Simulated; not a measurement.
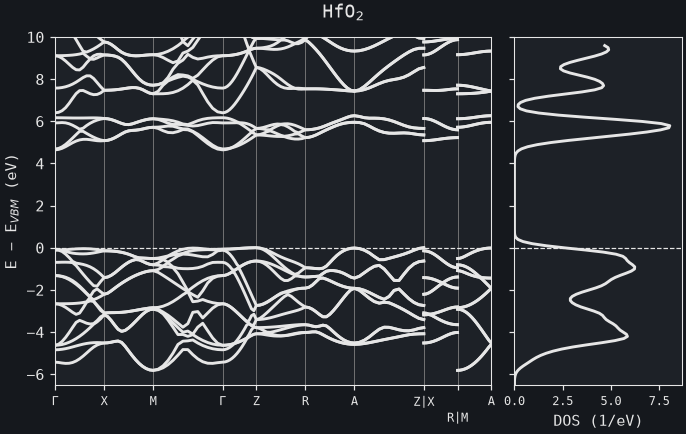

Band structure and density of states. Energies are counted from the top of the valence band. The DOS curve is built from the levels of the k mesh with Gaussians 0.55 eV wide, which also blur the band edges; ripples of that width can come from the mesh.

### Which Bravais lattice do the labels of the path belong to?

A primitive tetragonal lattice: the path Γ–X–M–Γ–Z–R–A–Z|X–R|M–A runs through the special points of its Brillouin zone.

Input of the run:

```yaml
crystal:
  lattice:
    - [3.55801933, 0.0, 0.0]
    - [0.0, 3.55801933, 0.0]
    - [0.0, 0.0, 5.17186121]
  atoms:
    - { symbol: Hf, position: [0.0, 0.0, 0.0] }
    - { symbol: Hf, position: [0.5, 0.5, 0.5] }
    - { symbol: O, position: [0.0, 0.5, 0.19720788] }
    - { symbol: O, position: [0.5, 0.0, 0.30279212] }
    - { symbol: O, position: [0.5, 0.0, 0.80279212] }
    - { symbol: O, position: [0.0, 0.5, 0.69720788] }
hamiltonian:
  xc: pbesol
  pseudopotentials: { kind: paw }
kpoints:
  mp_grid: { grid: [8, 8, 5] }
  band_path:
    path:
      - [[0.0, 0.0, 0.0], [0.0, 0.5, 0.0], [0.5, 0.5, 0.0], [0.0, 0.0, 0.0], [0.0, 0.0, 0.5], [0.0, 0.5, 0.5], [0.5, 0.5, 0.5], [0.0, 0.0, 0.5]]
      - [[0.0, 0.5, 0.0], [0.0, 0.5, 0.5]]
      - [[0.5, 0.5, 0.0], [0.5, 0.5, 0.5]]
    npoints: 14
scf:
  occupations: { method: fermi_dirac, width: 0.05 }
  n_extra_bands: 15
output:
  forces: true
  stress: true
  eigenvalues: true
  fatbands: false
```

System: HfO2, space group P4_2/nmc, 6 atoms in the cell.

Computed with an electronic-structure code: PBEsol, built-in PAW, no spin polarisation, no spin-orbit coupling, 8×8×5 k mesh, 420 eV cutoff, Fermi-Dirac smearing of 0.05 eV.

### Metal, semiconductor or insulator, and what is the gap?

An insulator. The gap along this path is 4.64 eV and indirect, from the valence-band top at Z to the conduction-band bottom at Γ; the smallest direct gap is 4.72 eV, at Γ. At A the top valence band lies only 0.02 eV lower.

### How much do the top valence band and the lowest conduction band disperse along the path?

The top valence band spans 1.0 eV and the lowest conduction band 1.3 eV.

Spin-orbit coupling is left out, which matters for Hf. The PAW data sets were made with another functional. LDA, GGA and most meta-GGA functionals understate gaps. The usual form of HfO2 is monoclinic.

Run time: the PBEsol band structure behind this (6 atoms in its input) took 4.8 s on 2 threads of Intel Xeon 6975P-C (Granite Rapids), with a peak memory of 0.5 GiB. Launch command: `dft run input.yaml --threads 2 --pin off --max-ram 5632MiB --backend cpu --events-out ev --progress --plain --runs-dir out`. The host was shared with other jobs. The program was a development build.
